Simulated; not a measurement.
# ZrSn15O32 (cell with a defect): what the fields show

```
Zr Sn O
1.0
     4.82652   -4.82837   -6.47633
     4.82652    4.82837    6.47633
    -4.82652   -4.82837    6.47633
Zr Sn O
1 15 32
Direct
  0.50000 0.37500 0.37500
  0.50000 0.62566 0.62566
  0.00000 0.37500 0.87500
  0.00000 0.62500 0.12500
  0.00000 0.87500 0.37500
  0.00000 0.12500 0.62500
  0.50000 0.87500 0.87500
  0.50000 0.12434 0.12434
  0.50000 0.99951 0.49968
  0.50000 0.25032 0.75049
  0.99777 0.99902 0.99902
  0.99777 0.24875 0.24875
  0.00223 0.50125 0.50125
  0.00223 0.75098 0.75098
  0.50000 0.49968 0.99951
  0.50000 0.75049 0.25032
  0.49994 0.15167 0.34617
  0.49994 0.40377 0.59827
  0.99950 0.15304 0.84660
  0.99950 0.40290 0.09646
  0.00035 0.65346 0.34702
  0.00035 0.90333 0.59689
  0.49993 0.65336 0.84694
  0.49993 0.90298 0.09657
  0.80933 0.52963 0.52970
  0.80650 0.77754 0.77761
  0.30675 0.52760 0.02915
  0.30592 0.77792 0.27800
  0.30675 0.02908 0.52768
  0.30592 0.27792 0.77800
  0.80444 0.02718 0.02726
  0.80650 0.27888 0.27895
  0.19067 0.22037 0.22030
  0.19350 0.47112 0.47105
  0.69325 0.22240 0.72085
  0.69408 0.47208 0.97200
  0.69325 0.72092 0.22232
  0.69408 0.97208 0.47200
  0.19556 0.72282 0.72274
  0.19350 0.97246 0.97239
  0.50006 0.34623 0.15173
  0.50006 0.59833 0.40383
  0.00050 0.34710 0.65354
  0.00050 0.59696 0.90340
  0.99965 0.84667 0.15311
  0.99965 0.09654 0.40298
  0.50007 0.84702 0.65343
  0.50007 0.09664 0.90306
```

Level of theory: DFT PBE, scalar-relativistic, plane waves, PAW.

In a PAW calculation such maps are meaningful between the atoms, not at the nuclei.

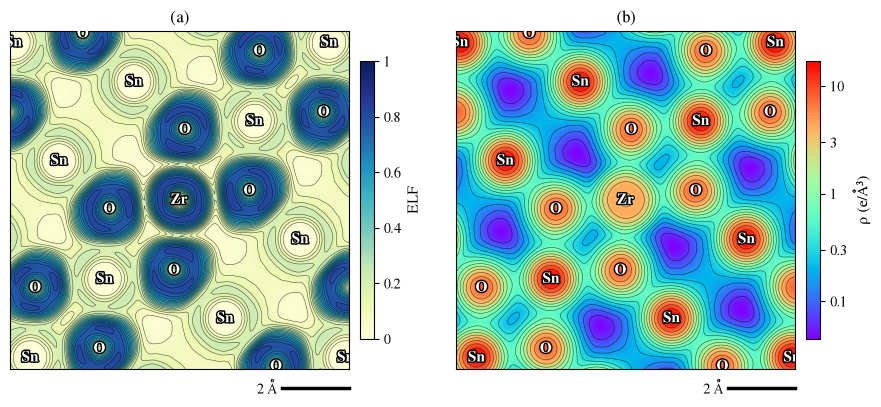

Figure 1. (a) electron localisation function; (b) valence charge density (pseudo) on the (100) plane of the calculation cell.

Question: Describe what can be read from this map.

Answer:
- Atoms in the plane: Zr, Sn and O.
- Sn–O (2.09 Å): the density is about 0.62 e/Å³ at the midpoint; the ELF peaks at about 0.80 in the valence shell of O, 0.6 Å from its nucleus, and is about 0.25 at the midpoint; no shared electron pair shows on this line.
- Zr–O (2.10 Å): the density is about 0.67 e/Å³ at the midpoint; the ELF peaks at about 0.85 in the valence shell of O, 0.6 Å from its nucleus, and drops to about 0.20 between the two atoms (no shared electron pair shows on this line).
- Between the atoms the lowest density in this plane is 0.04 e/Å³.
- The features right at Zr lie inside the PAW spheres, where the map follows smoothed inner orbitals and isn't to be read closely.

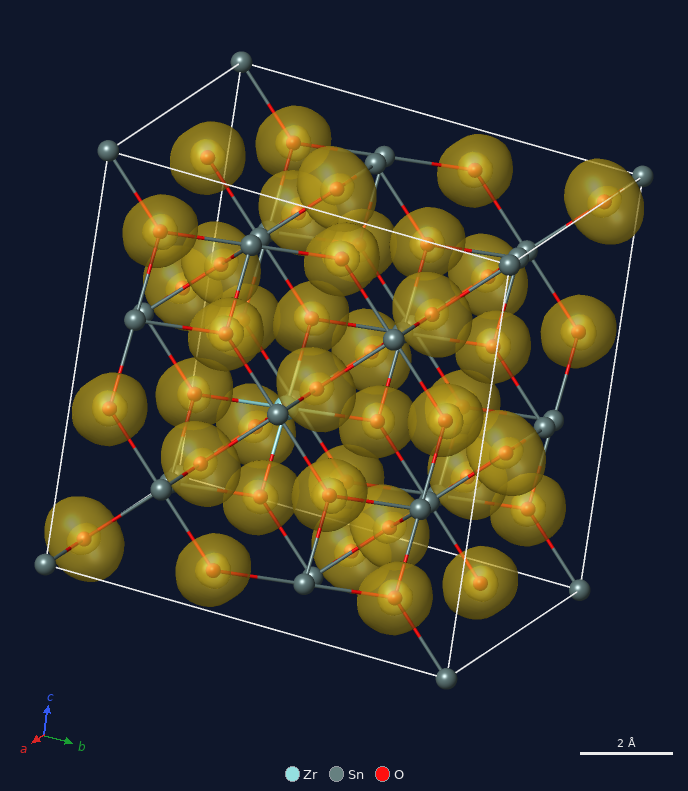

Figure 2. Isosurface of the ELF at 0.7 (yellow), seen slightly off an axis. Core shells and regions of very low density are left out. Sticks mark near contacts.

Question: Where are the electrons localised?

Answer: The ELF exceeds this value in 32 regions wrapped around O (the valence shell of each), counted in one cell of 48 atoms. Any copies at cell faces, edges or corners count once. Profiles from the grid: Sn–O (2.08 Å): the ELF peaks at about 0.80 in the valence shell of O, 0.6 Å from its nucleus, and is about 0.25 at the midpoint (no shared electron pair shows on this line).

Question: Does the calculation make it a metal, or give it a gap?

Answer: It is gapped, with a Kohn–Sham gap of 2.0 eV at the computed k-points, an upper bound to the gap of this method.

Time and hardware: the PBE relaxation behind this (48 atoms in its input) took 72 s of wall time on 4 threads of Arm Neoverse V1, with a peak memory of 2.9 GiB. The command was `dft run input.yaml --threads 4 --pin off --max-ram 6144MiB --backend cpu --events-out ev --progress --plain --runs-dir out`. The host was shared with other jobs. The program was a development build.
